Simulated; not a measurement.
Input file:

```
crystal:
  lattice:
    - [7.8852666567, 2.731536496, 0.0]
    - [-1.5770533314, -8.1946094884, 0.0]
    - [0.0, 0.0, -12.1445021927]
  atoms:
    - { symbol: W, position: [0.0952380952, 0.4761904762, 0.25] }
    - { symbol: W, position: [0.5238095238, 0.619047619, 0.25] }
    - { symbol: W, position: [0.2380952381, 0.1904761905, 0.25] }
    - { symbol: W, position: [0.9523809524, 0.7619047619, 0.25] }
    - { symbol: W, position: [0.6666666667, 0.3333333333, 0.25] }
    - { symbol: W, position: [0.380952381, 0.9047619048, 0.25] }
    - { symbol: W, position: [0.8095238095, 0.0476190476, 0.25] }
    - { symbol: W, position: [0.3333333333, 0.6666666667, 0.75], spin: 0.25 }
    - { symbol: W, position: [0.7619047619, 0.8095238095, 0.75] }
    - { symbol: W, position: [0.4761904762, 0.380952381, 0.75] }
    - { symbol: W, position: [0.1904761905, 0.9523809524, 0.75] }
    - { symbol: W, position: [0.9047619048, 0.5238095238, 0.75], spin: 0.25 }
    - { symbol: W, position: [0.619047619, 0.0952380952, 0.75] }
    - { symbol: W, position: [0.0476190476, 0.2380952381, 0.75], spin: 0.25 }
    - { symbol: Cl, position: [0.0952380952, 0.4761904762, 0.8796650579], spin: 0.25 }
    - { symbol: S, position: [0.5238095238, 0.619047619, 0.8796650579] }
    - { symbol: S, position: [0.2380952381, 0.1904761905, 0.8796650579] }
    - { symbol: S, position: [0.9523809524, 0.7619047619, 0.8796650579] }
    - { symbol: S, position: [0.6666666667, 0.3333333333, 0.8796650579] }
    - { symbol: S, position: [0.380952381, 0.9047619048, 0.8796650579] }
    - { symbol: S, position: [0.8095238095, 0.0476190476, 0.8796650579] }
    - { symbol: S, position: [0.3333333333, 0.6666666667, 0.3796650579] }
    - { symbol: S, position: [0.7619047619, 0.8095238095, 0.3796650579] }
    - { symbol: S, position: [0.4761904762, 0.380952381, 0.3796650579] }
    - { symbol: S, position: [0.1904761905, 0.9523809524, 0.3796650579] }
    - { symbol: S, position: [0.9047619048, 0.5238095238, 0.3796650579] }
    - { symbol: S, position: [0.619047619, 0.0952380952, 0.3796650579] }
    - { symbol: S, position: [0.0476190476, 0.2380952381, 0.3796650579] }
    - { symbol: S, position: [0.0952380952, 0.4761904762, 0.6203349421] }
    - { symbol: S, position: [0.5238095238, 0.619047619, 0.6203349421] }
    - { symbol: S, position: [0.2380952381, 0.1904761905, 0.6203349421] }
    - { symbol: S, position: [0.9523809524, 0.7619047619, 0.6203349421] }
    - { symbol: S, position: [0.6666666667, 0.3333333333, 0.6203349421] }
    - { symbol: S, position: [0.380952381, 0.9047619048, 0.6203349421] }
    - { symbol: S, position: [0.8095238095, 0.0476190476, 0.6203349421] }
    - { symbol: S, position: [0.3333333333, 0.6666666667, 0.1203349421] }
    - { symbol: S, position: [0.7619047619, 0.8095238095, 0.1203349421] }
    - { symbol: S, position: [0.4761904762, 0.380952381, 0.1203349421] }
    - { symbol: S, position: [0.1904761905, 0.9523809524, 0.1203349421] }
    - { symbol: S, position: [0.9047619048, 0.5238095238, 0.1203349421] }
    - { symbol: S, position: [0.619047619, 0.0952380952, 0.1203349421] }
    - { symbol: S, position: [0.0476190476, 0.2380952381, 0.1203349421] }
  host:
    lattice:
      - [3.1541066627, 0.0, 0.0]
      - [-1.5770533313, 2.7315364961, 0.0]
      - [0.0, 0.0, 12.1445021927]
    atoms:
      - { symbol: W, position: [0.3333333333, 0.6666666667, 0.75] }
      - { symbol: W, position: [0.6666666667, 0.3333333333, 0.25] }
      - { symbol: S, position: [0.3333333333, 0.6666666667, 0.1203349421] }
      - { symbol: S, position: [0.6666666667, 0.3333333333, 0.6203349421] }
      - { symbol: S, position: [0.3333333333, 0.6666666667, 0.3796650579] }
      - { symbol: S, position: [0.6666666667, 0.3333333333, 0.8796650579] }
basis:
  ecutwfc: 420
  xc_grid: 2
kpoints:
  mp_grid: { grid: [2, 2, 2], shift: [0.0, 0.0, 0.0] }
hamiltonian:
  xc: pbe
  dispersion: d3bj
scf:
  occupations: { method: gaussian, width: 0.01 }
output:
  forces: true
  stress: false
  eigenvalues: true
  populations: true
  charged_corrections:
    defect_position: [0.0952381, 0.47619048, 0.87966506]
    epsilon: [[14.1706, 0.0, 0.0], [0.0, 14.1706, 0.0], [0.0, 0.0, 6.6541]]
  write_density: true
  write_potential: true
  elf: true
  volumetric_format: npy
magnetization:
  spin_polarized: true
relax:
  adjacent_minimum: "off"
  f_tol: 0.025
  max_steps: 45
```

Command:

```sh
dft run input.yaml --threads 4 --pin off --max-ram 10240MiB --backend cpu --events-out ev --progress --plain --runs-dir out
```

The fields are those of the run's last geometry, not of the input's.

The program warned that a starting moment wasn't kept; spin-polarised, but the moments vanished.

All numbers below come from DFT PBE+D3(BJ), scalar-relativistic, plane waves, PAW.

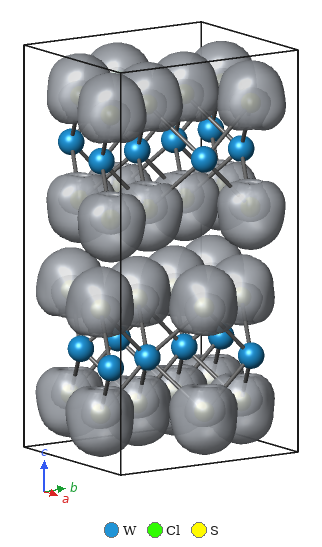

W14S27Cl (cell with a defect). Isosurface of the ELF at 0.75 (grey), seen slightly off an axis. Core shells and regions of very low density are left out. Sticks mark near contacts.

In a PAW calculation such maps are meaningful between the atoms, not at the nuclei.

Question: Where are the electrons localised?

Answer: The surface consists of one region wrapped around Cl (its valence shell) and 27 regions wrapped around S (the valence shell of each), counted in one cell of 42 atoms. Any copies at cell faces, edges or corners count once. Profiles from the grid: W–S (2.40 Å): the ELF peaks at about 0.85 in the valence shell of S, 0.8 Å from its nucleus, and is about 0.50 at the midpoint. W–Cl (2.51 Å): the ELF peaks at about 0.85 in the valence shell of Cl, 0.8 Å from its nucleus, and is about 0.30 at the midpoint.

A run of the PBE+D3(BJ) relaxation behind this (42 atoms in its input) needed 4.6 min of wall time on 4 threads of Arm Neoverse V1, with a peak memory of 3.5 GiB. The machine was shared, so the time is rough. The program was a development build.
